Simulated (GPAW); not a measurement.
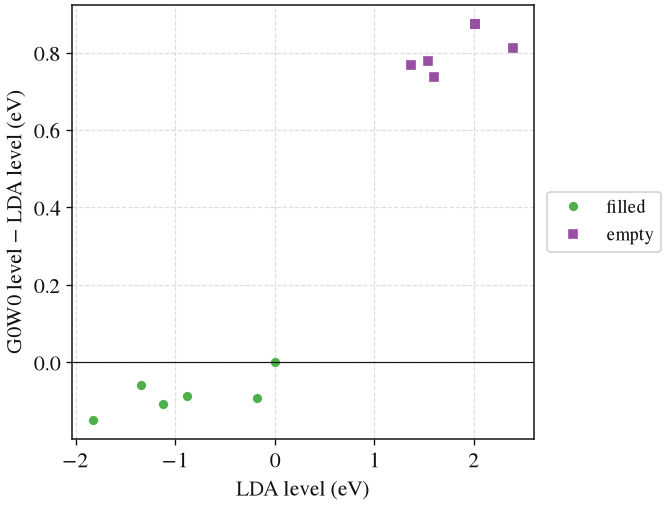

Change of each level from LDA to G0W0 against its LDA energy, both sets counted from their own valence top.

System: Se, space group P3_121, 3 atoms in the cell; a = 4.366 Å, c = 4.954 Å (hexagonal axes). Starting point: LDA, the program's PAW data sets (release 1.2.1) made for this functional, no spin polarisation, no spin-orbit coupling, 3×3×3 k mesh, 400 eV cutoff, Fermi-Dirac smearing of 0.001 eV (GPAW). Many-body step: G0W0 with response cutoff 100 eV, frequency model plasmon pole and response bands 185, extrapolated in the response cutoff.

**What does G0W0 do to the gap?**

Over the k points that were corrected, the smallest gap goes from 1.37 eV in LDA ((0.33, −0.33, 0.33) to (0.00, 0.00, 0.33)) to 2.14 eV in G0W0 ((0.33, −0.33, 0.33) to (0.00, 0.00, 0.33)), a change of +0.77 eV (+56 %).

**Is the correction a rigid shift of the empty levels?**

Counted from the valence top, the lowest empty level moves by +0.73 eV at (0.33, −0.33, 0.33), +0.87 eV at Γ and +0.77 eV at (0.00, 0.00, 0.33): a spread of 0.14 eV on a mean of 0.79 eV, so one scissor shift describes this level only roughly. Only two empty levels a point were corrected, so a higher one could drop under them. The top filled level also moves against the valence top, by −0.09 eV at Γ.

**What are the quasiparticle weights at the band edges?**

The quasiparticle weight (renormalisation factor) lies between 0.76 and 0.78 for the top filled and first empty levels.

```csv
k point,LDA direct gap (eV),G0W0 direct gap (eV)
"(0.33, −0.33, 0.33)",1.60,2.33
Γ,2.18,3.15
"(0.00, 0.00, 0.33)",2.25,3.10
```

The k mesh is coarse (spacing up to 0.55 Å⁻¹), so the values aren't converged. The quasiparticle gap is taken among the few k points that were corrected. The long-wavelength limit can be off by a per cent or two. An odd mesh through Γ misses points on the zone boundary, where band edges often lie. Spin-orbit coupling is left out, which matters for Se. The mesh is finite, so these values aren't fully converged.

Cost: the GPAW run behind this (3 atoms in its input) needed 4.7 min of wall time on one thread of Arm Neoverse V1. The host was shared, so the time is rough.
